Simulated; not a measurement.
# A point defect in MgO: what the electrons do

Supercell: a = 7.34 Å, b = 7.34 Å, c = 11.26 Å, α = 102.18°, β = 102.18°, γ = 110.64°.

The calculation used DFT PBE, scalar-relativistic, plane waves, PAW.

Core electrons are frozen (PAW), so the maps are meaningful between the atoms, not at the nuclei.

## 1. The defect

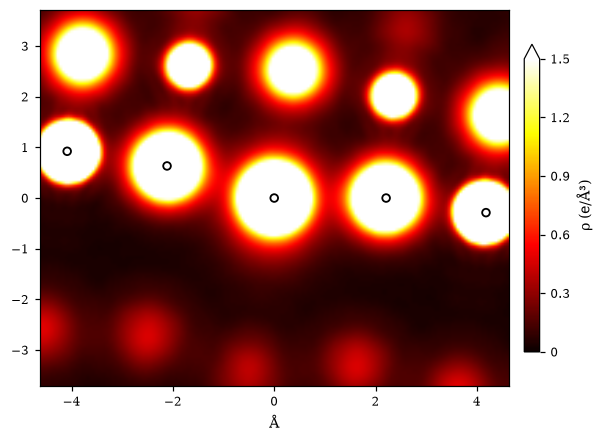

A point defect in MgO, in a 48-site supercell (relaxed): valence pseudo-density, on a plane through the defect site (centre) and two of its neighbours; periodic copies of the defect may show near the edges. Circles mark nuclei.

Host space group P6_3/mmc; k mesh 2×2×2, Gaussian smearing of 0.05 eV; spin-polarised. The host cell comes from a database of computed structures, not from a measurement. Periodic copies of the defect are only 7.3 Å apart, so its states may overlap. The defect started at one place with small seeded moments; other sites and spin states weren't tried.

Question: Which defect is it: Sb on a magnesium site, a magnesium vacancy or interstitial H?

Answer: Sb on a magnesium site: the site holds an atom whose density differs from that of its host twins. Counted by group (filled d shells left out), the cell holds 3 valence electrons more than the perfect one.

## 2. Spin

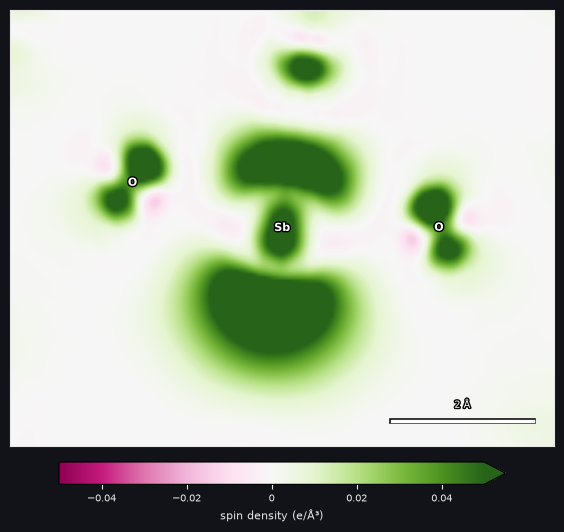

*Sb on a magnesium site in MgO (48-site supercell, relaxed). Spin density (up less down): a map on a plane through the defect site (centre) and two of its neighbours; periodic copies of the defect may show near the edges.*

Question: What does the spin density show?

Answer: The supercell carries 1.0 μB. The unpaired spin is localised: about 95 % of it stands above the even share that like atoms far from the site hold, and about 70 % lies on the five atoms within 2.3 Å of the site, out of 48. The largest shares are on the Sb atom at the site (50 %), one O atom 2.6 Å from the site (15 %), two O atoms 2.2 Å from the site (15 % together) and one O atom 3.7 Å from the site (under 10 %). Shares are sums over atomic cells sized by the Bader volumes, so neighbours' cells catch the tails of the central atom's orbitals, and their own moments can be near zero or opposite.

## 3. States near the Fermi level

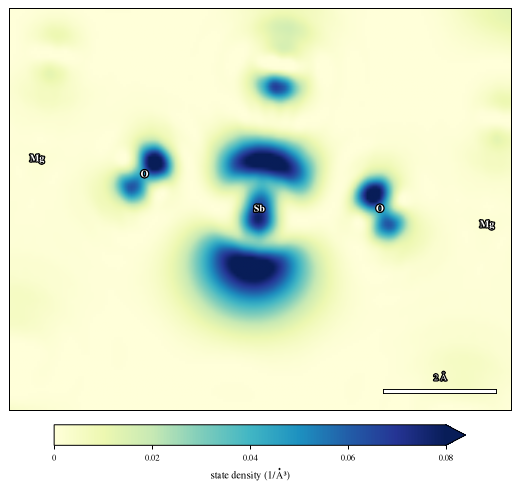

Sb on a magnesium site in MgO (48-site supercell, relaxed). Density of the Kohn–Sham states between −0.41 and −0.31 eV from the Fermi level (set midway between the highest filled and lowest empty level), scaled to one electron: a map on a plane through the defect site (centre) and two of its neighbours; periodic copies of the defect may show near the edges.

Question: Describe this state.

Answer: The state is localised: about 95 % of it stands above the even share that like atoms far from the site hold, and about 70 % lies on the five atoms within 2.3 Å of the site, out of 48. The largest shares are on the Sb atom at the site (45 %), one O atom 2.6 Å from the site (15 %), two O atoms 2.2 Å from the site (15 % together) and two O atoms 2.2 Å from the site (10 % together).
Shares are sums over atomic cells sized by the Bader volumes.
Projected on a minimal set of atomic orbitals, a measure other than the cells, its character is Sb 5p (60 %) and O 2p (30 %).
The window holds 1 spin-orbital, filled, all of one spin.
The perfect supercell's gap on this k mesh is 3.5 eV (semilocal functionals narrow gaps, and a coarse mesh can miss the band edges).

## 4. Another window

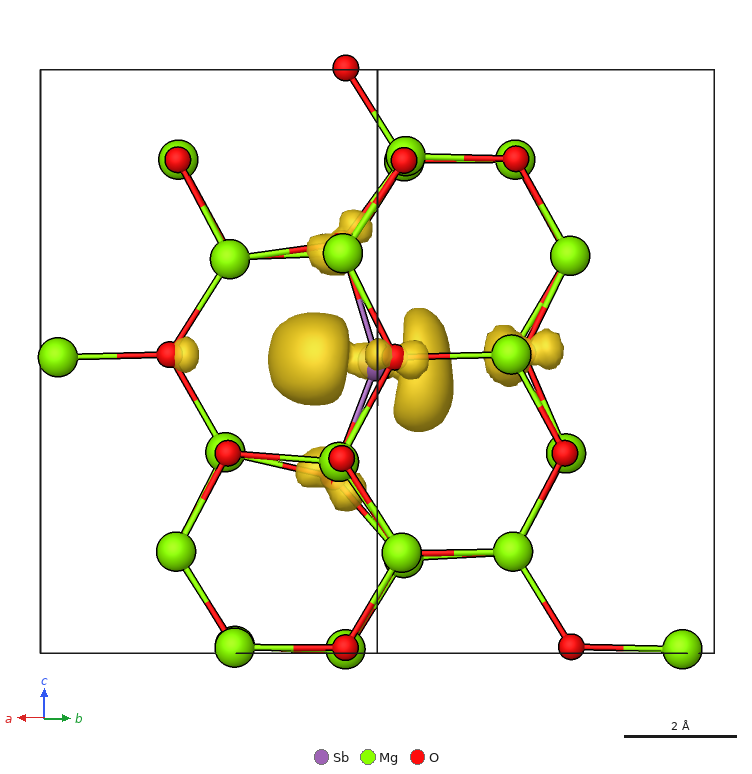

Sb on a magnesium site in MgO (48-site supercell, relaxed). Density of the Kohn–Sham states between +0.31 and +0.43 eV from the Fermi level (set midway between the highest filled and lowest empty level), scaled to one electron: yellow surface at 0.03 1/Å³, in the supercell (defect at the centre) seen along [110].

Question: Is this a localised defect state, and where does it sit?

Answer: The state is localised: about 90 % of it stands above the even share that like atoms far from the site hold, and about 70 % lies on the five atoms within 2.3 Å of the site, out of 48. The largest shares are on the Sb atom at the site (45 %), one O atom 2.6 Å from the site (15 %), two O atoms 2.2 Å from the site (15 % together) and two O atoms 2.2 Å from the site (10 % together).
- Shares are sums over atomic cells sized by the Bader volumes.
- Projected on a minimal set of atomic orbitals, a measure other than the cells, its character is Sb 5p (60 %) and O 2p (30 %).
- The window holds 1 spin-orbital, empty, all of one spin.
- The perfect supercell's gap on this k mesh is 3.5 eV (semilocal functionals narrow gaps, and a coarse mesh can miss the band edges).

## 5. Changing the charge

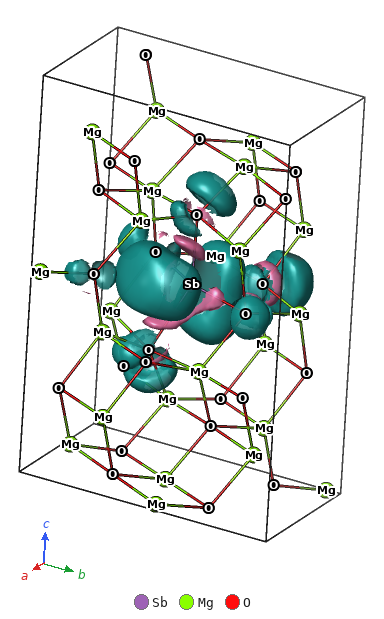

Sb on a magnesium site in MgO (48-site supercell, charge +1 at the neutral defect's positions). Change of density from the neutral defect, for each electron removed, positive where density is lost: teal surfaces at +0.01 and pink ones at −0.01 1/Å³, in the supercell (defect at the centre) seen slightly off an axis (the regions close to the nuclei are left out). Cores are masked to 0.9 Å (Sb), 0.9 Å (Mg) and 0.6 Å (O).

Host space group P6_3/mmc; k mesh 2×2×2, Gaussian smearing of 0.05 eV; spin-polarised; the charge is compensated by a uniform background, with no correction for the cell's size. The Sb atom has relaxed 0.4 Å away from where it was put; distances are from its end position. The host cell comes from a database of computed structures, not from a measurement. Periodic copies of the defect are only 7.3 Å apart, so its states may overlap. The defect started at one place with small seeded moments; other sites and spin states weren't tried.

Question: Where does the charge come from or go?

Answer: The map is the change of the whole density, so it holds the host's screening as well as the carrier: about 50 % of it stands above the even share that like atoms far from the site hold, and about 50 % lies on the five atoms within 2.3 Å of the site, out of 48. The largest shares are on the Sb atom at the site (25 %), one O atom 2.6 Å from the site (10 %) and two O atoms 2.2 Å from the site (15 % together).
Shares are sums over atomic cells sized by the Bader volumes.
The moment goes from 1.0 to 0.0 μB.
The moment changes by about one μB, so the electron removed is of one spin; this alone doesn't say whether it belongs to the defect or to a host band.

Run times: 2.7 min (neutral defect), 9.4 s (perfect supercell), 3 min (state densities) and 2.8 min (charged defect), on 4 threads of Arm Neoverse V2, with other jobs on the host.
